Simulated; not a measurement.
## Al$_{9}$Ga$_{9}$CN$_{17}$: one change and its effect

System: Al$_{9}$Ga$_{9}$CN$_{17}$ (defect cell, 36 atoms in the cell, total charge +1).
Method of the first run: DFT PBE, scalar-relativistic, plane waves, PAW, no spin polarisation.

The structure derives from a Materials Project entry. Text and figures count atoms from 1; the logs count them from 0 in places.

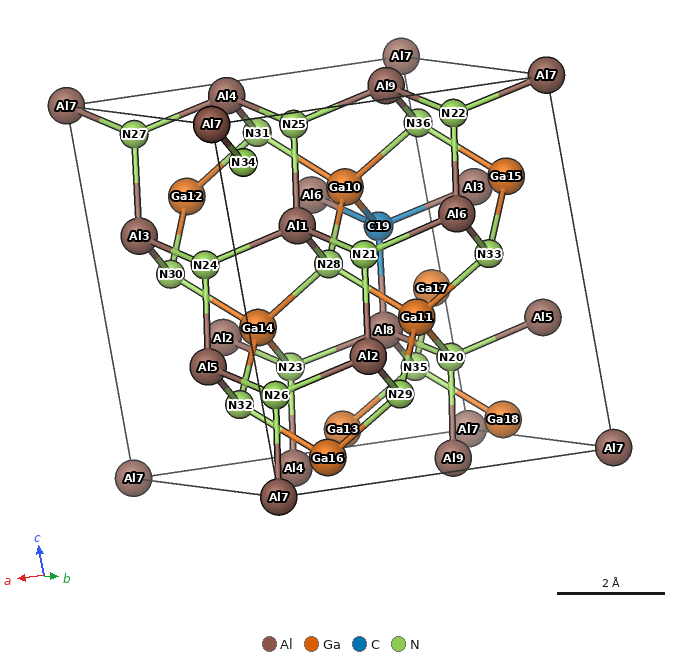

Figure 1. The structure as given in the input (ball-and-stick view of the cell of the calculation, seen at an oblique angle; atoms are numbered from 1 in the order of the input). An atom can appear more than once, as a periodic image.

The input, the first run:
```yaml
crystal:
  lattice:
    - [4.7583312058, 2.7472238025, 5.1427755772]
    - [-4.7583312058, 2.7472238026, 5.1427755772]
    - [-1.0e-10, -5.4944476051, 5.1427755772]
  atoms:
    - { symbol: Al, position: [0.6666506977, 0.6659877824, 0.6678833898] }
    - { symbol: Al, position: [0.6660689795, 0.999811367, 0.3341810103] }
    - { symbol: Al, position: [0.9924287291, 0.327743586, 0.6661254749] }
    - { symbol: Al, position: [0.666647455, 0.3335416635, 1.0003153461] }
    - { symbol: Al, position: [1.0001537867, 0.6663304177, 0.3331971369] }
    - { symbol: Al, position: [0.3302720814, 0.9904453724, 0.6717418301] }
    - { symbol: Al, position: [1.0001468455, 0.9988186391, 1.0006926303] }
    - { symbol: Al, position: [0.3321044705, 0.3352922127, 0.3266099731] }
    - { symbol: Al, position: [0.3345854068, 0.6657261948, 1.000049538] }
    - { symbol: Ga, position: [0.3908129315, 0.382690646, 0.7209692692] }
    - { symbol: Ga, position: [0.3889726723, 0.7191716543, 0.3879746143] }
    - { symbol: Ga, position: [0.719702227, 0.0532250382, 0.7226729531] }
    - { symbol: Ga, position: [0.3889804298, 0.053642909, 0.0534815818] }
    - { symbol: Ga, position: [0.7197388552, 0.3883314657, 0.3875851549] }
    - { symbol: Ga, position: [0.0547117039, 0.7182894647, 0.7220377033] }
    - { symbol: Ga, position: [0.7221545026, 0.7213975133, 0.055719412] }
    - { symbol: Ga, position: [0.0555441323, 0.054516521, 0.3888745903] }
    - { symbol: Ga, position: [0.0547408275, 0.3877014877, 0.0526381983] }
    - { symbol: C, position: [0.2625685146, 0.2590525477, 0.5924553124] }
    - { symbol: "N", position: [0.2596418483, 0.5946467721, 0.257381819] }
    - { symbol: "N", position: [0.5932851249, 0.9244693838, 0.5939918554] }
    - { symbol: "N", position: [0.2596246039, 0.9230463027, 0.9289764432] }
    - { symbol: "N", position: [0.5933012472, 0.2596558735, 0.2588124198] }
    - { symbol: "N", position: [0.9251896148, 0.5928478527, 0.5931053841] }
    - { symbol: "N", position: [0.5939853962, 0.5928375528, 0.9271645185] }
    - { symbol: "N", position: [0.9257542357, 0.925903535, 0.2602781622] }
    - { symbol: "N", position: [0.925188774, 0.2587439043, 0.9272144775] }
    - { symbol: "N", position: [0.5457444258, 0.5447307511, 0.543149266] }
    - { symbol: "N", position: [0.5429345326, 0.8757872265, 0.2101146357] }
    - { symbol: "N", position: [0.8716500106, 0.2075385521, 0.5418857976] }
    - { symbol: "N", position: [0.5457332622, 0.208808976, 0.8790615495] }
    - { symbol: "N", position: [0.8769389224, 0.5417916478, 0.2094544257] }
    - { symbol: "N", position: [0.2087803046, 0.8714623737, 0.5425153272] }
    - { symbol: "N", position: [0.87693426, 0.8751258624, 0.8761145897] }
    - { symbol: "N", position: [0.2087795376, 0.208167143, 0.2058140857] }
    - { symbol: "N", position: [0.2106948405, 0.5432540919, 0.8775921447] }
  host:
    lattice:
      - [3.1722208039, 0.0, 0.0]
      - [-1.5861104019, 2.7472238026, 0.0]
      - [0.0, 0.0, 5.1427755772]
    atoms:
      - { symbol: Al, position: [0.0, 0.0, 0.9992953879] }
      - { symbol: Ga, position: [0.6666666667, 0.3333333333, 0.4972710442] }
      - { symbol: "N", position: [0.6666666667, 0.3333333333, 0.1116634289] }
      - { symbol: "N", position: [0.0, 0.0, 0.628170149] }
total_charge: 1
basis:
  ecutwfc: 420
  xc_grid: 2
kpoints:
  mp_grid: { grid: [2, 2, 2], shift: [0.5, 0.5, 0.5] }
hamiltonian:
  xc: pbe
scf:
  occupations: { method: gaussian, width: 0.01 }
output:
  forces: true
  stress: false
  eigenvalues: true
  charged_corrections:
    defect_position: [0.25944337, 0.25944337, 0.5927767]
    epsilon: [[9.311, 0.0, 0.0], [0.0, 9.311, 0.0], [0.0, 0.0, 10.5141]]
  write_density: true
  write_potential: true
  elf: true
  volumetric_format: npy
relax:
  adjacent_minimum: "off"
  f_tol: 0.025
  max_steps: 45
```

Launched with:
```bash
dft run input.yaml --threads 4 --pin off --max-ram 10240MiB --backend cpu --events-out ev --progress --plain --runs-dir out
```

Hardware: 4 threads of Intel Xeon @ 2.50GHz (Skylake/Cascade Lake), 189 GiB of memory available, shared host.

Output, shortened to warnings, some set-up lines, iterations and results (the first run):
```
Basis set: ecut = 420 eV, 7913 PW (Γ), exchange–correlation on 108×108×108 points (8 copies of the dense FFT grid, shifted against one another)
Symmetry: 1 space group operations
k-points: 4 of 8 (time reversal used)
Initial density: superposition of atomic densities (neutral atoms scaled as one to the charged cell's electrons: chi_scale 0, normalization atom), corrected by the library's trained network
[...]
SCF iter   1: F=—  HF=-45701.238499 eV  |F-HF|=—  |Δ(HF+E_count)|=         —  Δρ=2.60e-2  dr2=7.05e0  ethr=1.77e-3  ⟨swp⟩=6.0  Hψ=2217  notcnv=0  defer=89
SCF iter   2: F=—  HF=-45699.999850 eV  |F-HF|=—  |Δ(HF+E_count)|=    1.24e0  Δρ=7.28e-3  dr2=6.68e-1  ethr=1.77e-3  ⟨swp⟩=2.0  Hψ=941  notcnv=0  defer=119
SCF iter   3: F=—  HF=-45699.888096 eV  |F-HF|=—  |Δ(HF+E_count)|=   1.12e-1  Δρ=6.26e-3  dr2=2.65e-1  ethr=2.88e-4  ⟨swp⟩=3.8  Hψ=1137  notcnv=0  defer=109
SCF iter   4: F=—  HF=-45699.861086 eV  |F-HF|=—  |Δ(HF+E_count)|=   2.70e-2  Δρ=2.04e-3  dr2=1.88e-2  ethr=1.14e-4  ⟨swp⟩=2.0  Hψ=751  notcnv=0  defer=109
SCF iter   5: F=—  HF=-45699.859255 eV  |F-HF|=—  |Δ(HF+E_count)|=   1.83e-3  Δρ=1.43e-3  dr2=1.21e-2  ethr=8.10e-6  ⟨swp⟩=2.0  Hψ=930  notcnv=0  defer=109
[... 31 lines ...]
SCF iter   8: F=—  HF=-45699.898187 eV  |F-HF|=—  |Δ(HF+E_count)|=   2.41e-4  Δρ=1.51e-5  dr2=1.19e-6  ethr=2.77e-9  ⟨swp⟩=2.0  Hψ=965  notcnv=0  defer=109
SCF iter   9: F=—  HF=-45699.898187 eV  |F-HF|=—  |Δ(HF+E_count)|=   6.46e-8  Δρ=7.83e-6  dr2=2.81e-7  ethr=5.13e-10  ⟨swp⟩=2.0  Hψ=712  notcnv=0  defer=109
SCF iter  10: F=-45699.898187 eV  HF=-45699.898187 eV  |F-HF|=2.09e-8  |Δ(HF+E_count)|=   3.05e-8  Δρ=1.83e-6  dr2=1.23e-8  ethr=4.31e-11  ⟨swp⟩=14.0  Hψ=3926  notcnv=0
SCF 4 converged in 10 iterations: F = -45699.898187 eV  dr2 = 1.23e-8
relax step   4: F+E_penalty+E_count = -45699.89818692 eV  Δ(F+E_penalty+E_count) = -2.302e-3 eV  max|allowed force component| = 2.448e-2 eV/Å  Δτ_max = 0.0177 Å  (10 SCF …
SCF converged after 10 iterations
Free energy (F): -45699.898187 eV
Harris-Foulkes:  -45699.898187 eV  (|F-HF|=2.09e-8)
Internal energy: -45699.894349 eV  (E = F + TS)
E sigma→0 (E₀):  -45699.896268 eV
Entropy (-TS):   -0.003838 eV (-0.107 meV/atom)
Fermi energy:    8.149374 eV
--- Per-component energies (eV) ---
  E_band       = -56.752428
  E_kinetic    = 3582.119611
  E_local      = -23166.834066  (includes V_loc(G=0)·N_el)
  E_nonlocal   = 4745.736452
  E_hartree    = 10525.551356
  E_xc         = -2047.045383
  E_vxc        = -2140.361063  (∫ρ·V_xc dr)
  E_paw        = -24407.129875  (= ΣΔE_a)
  E_vpaw       = -4128.511929  (= ΣTr[D̂ρ^β])
  E_aug_tail   = 0.000927  (compensation charges beyond the density's cutoff)
  E_ewald      = -14932.293370
  E_smearing   = -0.003838  (= −TS)
  E_closure    = -0.000000  (closes the sum)
  E_deformation_potential = 17.208915  (in the stress; not in F)
  Σ components = -45699.898187   (vs F -45699.898187, Δ=0.00e0)
--- Forces (eV/Å), atoms counted from 1 ---
  atom   1  Al     0.00209097     0.00235544     0.01370624
  atom   2  Al     0.00418265    -0.00879233     0.00393159
  atom   3  Al    -0.01104111     0.00153889     0.01682832
  atom   4  Al    -0.01054110    -0.00091883     0.01064917
  atom   5  Al    -0.00988445    -0.01120117     0.00453088
  atom   6  Al     0.00948665     0.00064484     0.00192791
  atom   7  Al    -0.00471238    -0.00599092    -0.00202955
  atom   8  Al     0.00131115     0.01660223     0.00744663
  atom   9  Al     0.00430624    -0.00577109    -0.00450217
  atom  10  Ga    -0.00696854    -0.00407986    -0.02447965
  atom  11  Ga    -0.01018825    -0.01604018     0.00089281
  atom  12  Ga     0.01315428    -0.00488011    -0.00481511
  atom  13  Ga    -0.00801149    -0.00645492     0.00328889
  atom  14  Ga     0.00168612     0.00083869     0.00962356
  atom  15  Ga    -0.00282973    -0.00014616    -0.00520402
  atom  16  Ga    -0.00265178     0.00085258     0.00553847
  atom  17  Ga     0.00418667    -0.00785207    -0.00857619
  atom  18  Ga    -0.00193879    -0.00051001     0.01014233
  atom  19  C      0.00169565    -0.00488668    -0.01201727
  atom  20  N      0.00419909    -0.00087507     0.00259203
  atom  21  N      0.00249670    -0.00035049     0.00203125
  atom  22  N      0.00038326     0.00513556     0.00660925
  atom  23  N      0.00655841     0.00216634     0.00147222
  atom  24  N      0.00158291     0.00277598    -0.01406146
  atom  25  N     -0.00120751     0.00014224     0.00039680
  atom  26  N      0.00636624     0.01519868    -0.00811755
  atom  27  N      0.00688052    -0.00437564    -0.00945696
  atom  28  N      0.00937156     0.01062128    -0.01224926
[...]
```

The second run used a changed input.

The two runs side by side:

```csv
quantity,the first run,the second run
outcome,converged,converged
free energy per atom (eV),−1269.4416,−1268.9795
gap on the mesh (eV),0.00,3.44
largest force (eV/Å),0.026,0.007
SCF iterations,33,22
irreducible k-points,4,4
wall time (shared host),90 s,82 s
```

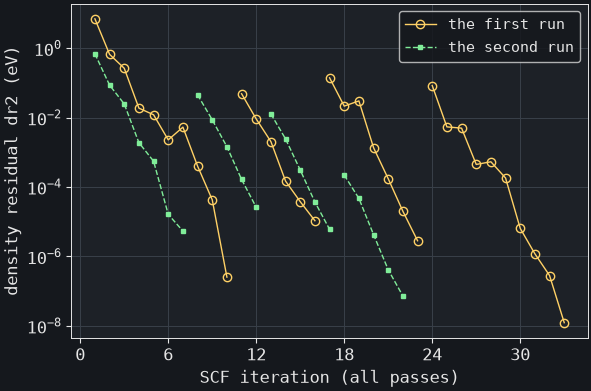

Figure 2. Convergence of the two runs: density residual dr2 against the SCF iteration. A break in a curve parts two SCF passes. The first run takes 33 iterations in all, and the second run takes 22.

What was changed in the input?

The change (lines with − go, lines with + come):
```diff
-total_charge: 1
+total_charge: -1
```

The total energies belong to different systems, so their difference says nothing on which is more stable or more accurate. A gap of 3.44 eV opens on the mesh, where the first run has none. A charged cell is computed with a uniform neutralising background, so its energy and pressure depend on the cell and aren't those of a real crystal. The SCF takes 22 iterations over all geometry steps against 33.

Output, shortened to warnings, some set-up lines, iterations and results (the second run):
```
Basis set: ecut = 420 eV, 7913 PW (Γ), exchange–correlation on 108×108×108 points (8 copies of the dense FFT grid, shifted against one another)
Symmetry: 1 space group operations
k-points: 4 of 8 (time reversal used)
Initial density: superposition of atomic densities (neutral atoms scaled as one to the charged cell's electrons: chi_scale 0, normalization atom), corrected by the library's trained network
[...]
SCF iter   1: F=—  HF=-45683.336639 eV  |F-HF|=—  |Δ(HF+E_count)|=         —  Δρ=1.49e-2  dr2=6.90e-1  ethr=1.77e-3  ⟨swp⟩=6.0  Hψ=2286  notcnv=0  defer=92
SCF iter   2: F=—  HF=-45683.100346 eV  |F-HF|=—  |Δ(HF+E_count)|=   2.36e-1  Δρ=4.22e-3  dr2=8.67e-2  ethr=2.95e-4  ⟨swp⟩=2.0  Hψ=1135  notcnv=0  defer=113
SCF iter   3: F=—  HF=-45683.056443 eV  |F-HF|=—  |Δ(HF+E_count)|=   4.39e-2  Δρ=2.21e-3  dr2=2.48e-2  ethr=3.71e-5  ⟨swp⟩=2.0  Hψ=985  notcnv=0  defer=113
SCF iter   4: F=—  HF=-45683.050052 eV  |F-HF|=—  |Δ(HF+E_count)|=   6.39e-3  Δρ=6.66e-4  dr2=1.90e-3  ethr=1.06e-5  ⟨swp⟩=2.8  Hψ=993  notcnv=0  defer=113
SCF iter   5: F=—  HF=-45683.050690 eV  |F-HF|=—  |Δ(HF+E_count)|=   6.39e-4  Δρ=4.10e-4  dr2=5.56e-4  ethr=8.14e-7  ⟨swp⟩=2.0  Hψ=1076  notcnv=0  defer=113
[... 20 lines ...]
SCF iter   3: F=—  HF=-45683.262886 eV  |F-HF|=—  |Δ(HF+E_count)|=   5.96e-4  Δρ=3.43e-5  dr2=4.25e-6  ethr=2.01e-8  ⟨swp⟩=2.0  Hψ=719  notcnv=0  defer=113
SCF iter   4: F=—  HF=-45683.262885 eV  |F-HF|=—  |Δ(HF+E_count)|=   7.70e-7  Δρ=1.03e-5  dr2=4.11e-7  ethr=1.82e-9  ⟨swp⟩=2.0  Hψ=959  notcnv=0  defer=113
SCF iter   5: F=-45683.262885 eV  HF=-45683.262886 eV  |F-HF|=7.86e-8  |Δ(HF+E_count)|=   3.56e-8  Δρ=4.31e-6  dr2=7.23e-8  ethr=4.27e-11  ⟨swp⟩=13.8  Hψ=4188  notcnv=0
SCF 4 converged in 5 iterations: F = -45683.262885 eV  dr2 = 7.23e-8
relax step   4: F+E_penalty+E_count = -45683.26288545 eV  Δ(F+E_penalty+E_count) = -4.002e-4 eV  max|allowed force component| = 7.020e-3 eV/Å  Δτ_max = 0.0031 Å  (5 SCF …
SCF converged after 5 iterations
Free energy (F): -45683.262885 eV
Harris-Foulkes:  -45683.262886 eV  (|F-HF|=7.86e-8)
Internal energy: -45683.262885 eV  (E = F + TS)
E sigma→0 (E₀):  -45683.262885 eV
Fermi energy:    10.262091 eV
--- Per-component energies (eV) ---
  E_band       = -40.714777
  E_kinetic    = 3618.333054
  E_local      = -23134.955466  (includes V_loc(G=0)·N_el)
  E_nonlocal   = 4750.782967
  E_hartree    = 10513.364254
  E_xc         = -2069.722186
  E_vxc        = -2169.874466  (∫ρ·V_xc dr)
  E_paw        = -24410.332061  (= ΣΔE_a)
  E_vpaw       = -4131.712995  (= ΣTr[D̂ρ^β])
  E_aug_tail   = 0.000939  (compensation charges beyond the density's cutoff)
  E_ewald      = -14950.734386
  E_smearing   = -0.000000  (= −TS)
  E_closure    = -0.000000  (closes the sum)
  E_deformation_potential = -17.208915  (in the stress; not in F)
  Σ components = -45683.262885   (vs F -45683.262885, Δ=0.00e0)
--- Forces (eV/Å), atoms counted from 1 ---
  atom   1  Al     0.00109607     0.00035139     0.00047477
  atom   2  Al    -0.00018614    -0.00062231     0.00179592
  atom   3  Al    -0.00027734     0.00239989     0.00098535
  atom   4  Al     0.00008321     0.00080525     0.00081758
  atom   5  Al     0.00133606    -0.00115521     0.00225862
  atom   6  Al    -0.00086487     0.00282345    -0.00034241
  atom   7  Al     0.00013494    -0.00009956     0.00211873
  atom   8  Al    -0.00008591    -0.00268724     0.00062848
  atom   9  Al     0.00017792    -0.00029129     0.00077129
  atom  10  Ga    -0.00192659     0.00162192    -0.00150961
  atom  11  Ga     0.00065641    -0.00198508    -0.00127446
  atom  12  Ga    -0.00201318    -0.00125836    -0.00088876
  atom  13  Ga    -0.00084404     0.00161017    -0.00271927
  atom  14  Ga    -0.00189361    -0.00147210    -0.00071438
  atom  15  Ga     0.00072139     0.00000770    -0.00034058
  atom  16  Ga     0.00057946     0.00050942    -0.00342172
  atom  17  Ga     0.00102927     0.00050693     0.00166961
  atom  18  Ga     0.00022915     0.00067603    -0.00165626
  atom  19  C      0.00069568    -0.00068293     0.00702180
  atom  20  N     -0.00290343     0.00056051    -0.00017973
  atom  21  N      0.00010291     0.00409456     0.00015965
  atom  22  N     -0.00120589    -0.00385037     0.00007740
  atom  23  N      0.00398571    -0.00051817     0.00002636
  atom  24  N     -0.00059591     0.00152967     0.00031126
  atom  25  N      0.00049188    -0.00030635     0.00064850
  atom  26  N     -0.00173778     0.00038544    -0.00296810
  atom  27  N      0.00022729    -0.00347528     0.00050499
  atom  28  N      0.00024568     0.00005061    -0.00050410
  atom  29  N      0.00004615     0.00032088     0.00246972
[...]
```

For both runs: The cell is charged and computed with a neutralising background, so its energy and pressure depend on the cell and aren't those of a real crystal.
